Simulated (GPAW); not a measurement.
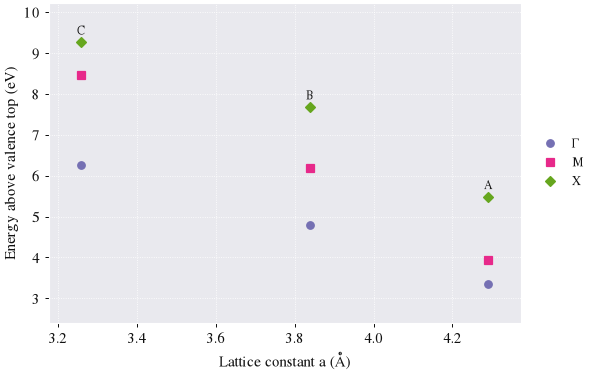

Lowest conduction level at each named k point, counted from the valence-band top at M, for three CsCl-type crystals against the lattice constant, each in its database cell. All by GPAW with PBE, without spin-orbit coupling, no moments; potentials: GPAW PAW data sets (gpaw-data 1.2.1).

### Which letter is which compound? They are KF, KCl and KI.

A is KI; B is KCl; C is KF.

### How does the value at Γ change from F to I?

KF 6.27, KCl 4.80 and KI 3.34 eV: it falls at each step to the heavier element.

### With the valence top at M, which of these have their lowest conduction level there too?

Not one of them; KF has it at Γ, KCl has it at Γ and KI has it at Γ.

```csv
compound,a (Å),k mesh,Γ (eV),M (eV),X (eV)
KF,3.259,8×8×8,6.27,8.46,9.26
KCl,3.839,6×6×6,4.80,6.18,7.68
KI,4.291,6×6×6,3.34,3.93,5.49
```

LDA, GGA and most meta-GGA functionals understate gaps. The usual form of KF is rocksalt. The usual form of KCl is rocksalt. KI: spin-orbit coupling is left out, which matters for I. The usual form of KI is rocksalt. The cells aren't all at rest for this functional, so they lie at different pressures.

Cost: 3 timed runs behind this (PBE single point; inputs of 2 atoms) needed 6.8 to 34 s of wall time each, on one thread of AMD EPYC 7571 or Arm Neoverse V1. The hosts were shared, so the times are rough.
